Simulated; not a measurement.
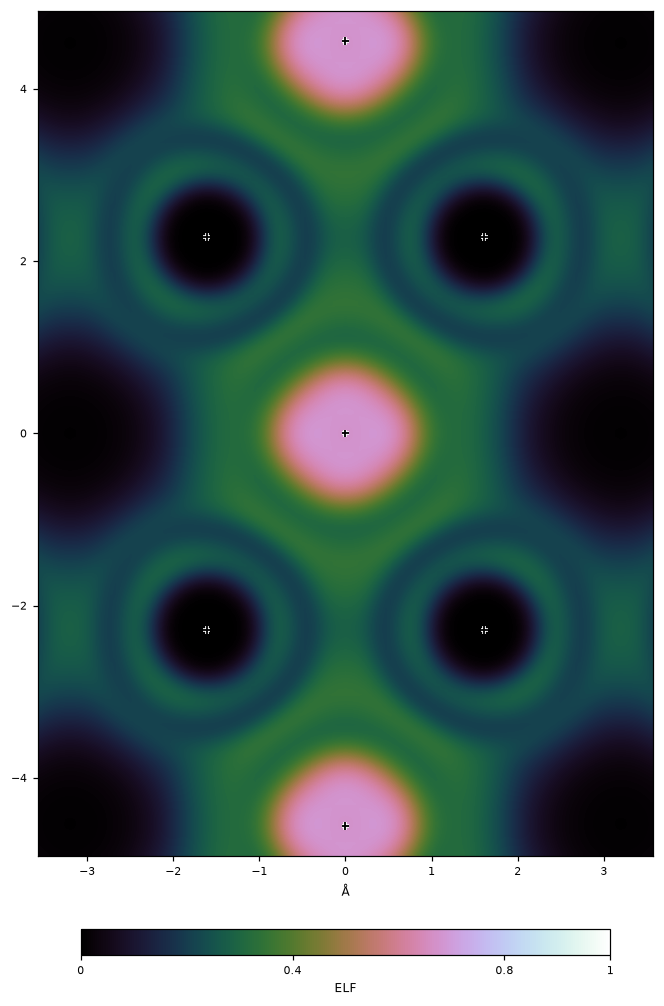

The ELF on a plane through atoms (crosses mark nuclei in the plane).

All numbers below come from an electronic-structure code, Kohn-Sham DFT of a periodic cell, PBE, built-in PAW.

Candidates:
A. In2Pt, a = 6.45 Å, b = 6.45 Å, c = 6.45 Å, α = 90.00°, β = 90.00°, γ = 90.00°. Space group Fm-3m.
B. Cu, a = 3.62 Å, b = 3.62 Å, c = 3.62 Å, α = 90.00°, β = 90.00°, γ = 90.00°. Space group Fm-3m.

Question: Which candidate gave the map?

Answer: Candidate A: In2Pt on the (011) plane of the conventional cell, which holds Pt and In. In–Pt (2.79 Å): the ELF is about 0.35 at the midpoint.

Of two timed runs behind this, the shorter took 1.1 s of wall time and the longer 1.4 s, on 2 threads of Intel Xeon Platinum 8259CL (Skylake/Cascade Lake) or Intel Xeon Platinum 8375C (Ice Lake). Shared hosts; development build.
